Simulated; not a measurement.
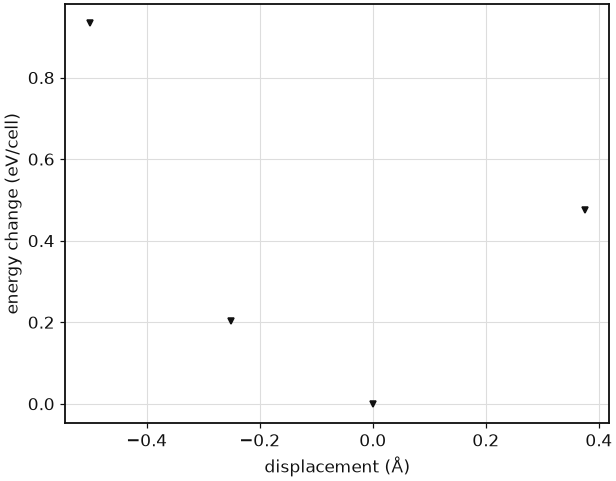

The plot gives the computed energy change against displacement for HfRu, space group Pm-3m (No. 221).

Structure:
```yaml
crystal:
  lattice:
    - [3.22500, 0.00000, 0.00000]
    - [0.00000, 3.22500, 0.00000]
    - [0.00000, 0.00000, 3.22500]
  atoms:
    - { symbol: Hf, position: [0.00000, 0.00000, 0.00000] }
    - { symbol: Ru, position: [0.50000, 0.50000, 0.50000] }
```

Method: all atoms of one element of a crystal moved along a line, all else fixed, by plane-wave density functional theory with PAW datasets, free energies less that of the undisturbed cell; scalar-relativistic. Level: PBEsol, no spin polarisation.

wave cutoff 420 eV; k mesh 14×14×14; occupations Gaussian; smearing width 0.15 eV; k shift (0, 0, 0) (mesh steps); start as given; moved element Hf; direction (0.5774, 0.5774, 0.5774) (Cartesian unit vector).

**Does the undistorted structure sit at the bottom of the curve?**

Yes: the energy rises on both sides of the starting structure, which is therefore a minimum along this path.

Keep in mind: reference crystal is not relaxed.

The computed values:

```json
{"displacement (Å)": "-0.500", "energy change (eV/cell)": "0.9329"}
{"displacement (Å)": "-0.250", "energy change (eV/cell)": "0.2039"}
{"displacement (Å)": "0.000", "energy change (eV/cell)": "0.0000"}
{"displacement (Å)": "0.375", "energy change (eV/cell)": "0.4759"}
```

Timing: 4 of the runs behind this (PBEsol single point; inputs of 2 atoms) took 9.7 to 24 s of wall time each, on one thread of Arm Neoverse V1 (where recorded). Launch command of the longest: `dft run input.yaml --threads 1 --pin off --max-ram 1228MiB --backend cpu --events-out ev --progress --plain --runs-dir out`. Some hosts were shared, and the program was a development build.
